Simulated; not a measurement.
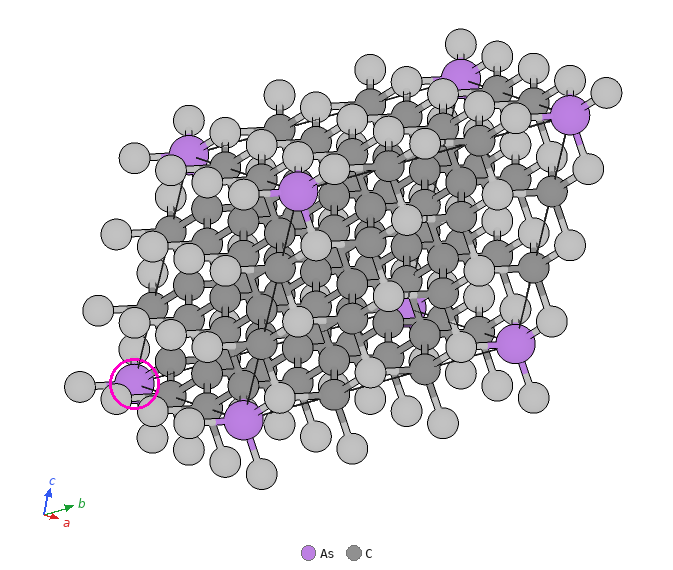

The image is a ball-and-stick drawing of a crystal, viewed slightly off an axis. One simulation cell is framed, with atoms on its boundary repeated. The first bonded neighbours in the surrounding cells are also shown, in fainter colours.

The composition is AsC₅₃.

> What extended units do the bonds make?

The bonds build a three-dimensional framework.

> Identify the circled atom and its coordination.

It is the only arsenic atom in the cell, bonded to four C in a tetrahedral arrangement.

> State the coordination numbers.

The sticks give these coordination numbers: C 4.

It goes back to a measured structure from the Crystallography Open Database, repeated into a supercell with a point defect put in. Earlier steps of the study may have refined or changed the cell and positions. It was run through an electronic-structure code as a DFT input.

At this level of theory the cell isn't at rest (compressed, at 26 GPa and force components up to 9.8 eV/Å), so its distances can differ from those at equilibrium, the more so the softer the solid.

Time and hardware: the run behind this (54 atoms in its input) took 97 s of wall time on one thread of Arm Neoverse V2, with a peak memory of 0.89 GiB. The host was shared, so the time is rough. The program was a development build.
